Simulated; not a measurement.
```yaml
crystal:
  lattice:
    - [3.97506, 0.00000, 0.00000]
    - [0.00000, 3.97506, 0.00000]
    - [0.00000, 0.00000, 4.22094]
  atoms:
    - { symbol: Rb, position: [0.50000, 0.50000, 0.50000] }
    - { symbol: Au, position: [0.00000, 0.00000, 0.00000] }
```

Space group P4/mmm; changed on purpose from its base cell (strain -0.030 along x and y, +0.030 along z, atoms carried along).

Level of theory: DFT r2SCAN, scalar-relativistic, plane waves, PAW.

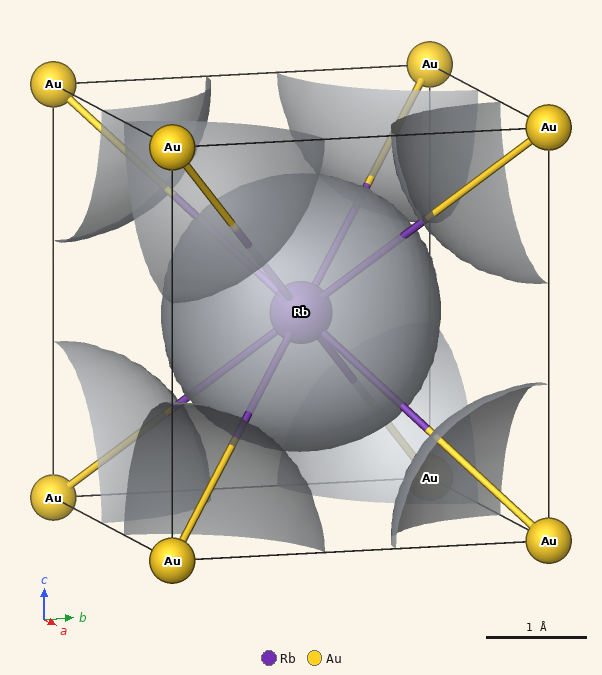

RbAu. Isosurface of the valence charge density (pseudo) at 0.1 e/Å³ (grey), seen slightly off an axis. Sticks mark near contacts.

Q: How is the density connected at this value?

A: At this value the density breaks into separate islands; it holds about 95 % of the electrons treated as valence (semicore included). It bridges none of the near contacts. It is pinched off along the shortest Rb–Au (3.51 Å) and Rb–Rb (3.98 Å) contacts. On the grid the lowest density along these lines, outside the cores, is 0.07 e/Å³ (Rb–Au, 3.51 Å) and 0.02 e/Å³ (Rb–Rb, 3.98 Å).

Q: Does the calculation give a band gap?

A: It is gapped, with a Kohn–Sham gap of 0.32 eV on the k-point mesh, an upper bound to the gap of this method.

Timing: the r2SCAN single point behind this (2 atoms in its input) took 26 s of wall time on one thread of Arm Neoverse N1. Command: `dft run input.yaml --threads 1 --pin off --max-ram 1228MiB --backend cpu --events-out ev --progress --plain --runs-dir out`. The host was shared with other jobs. The program was a development build.
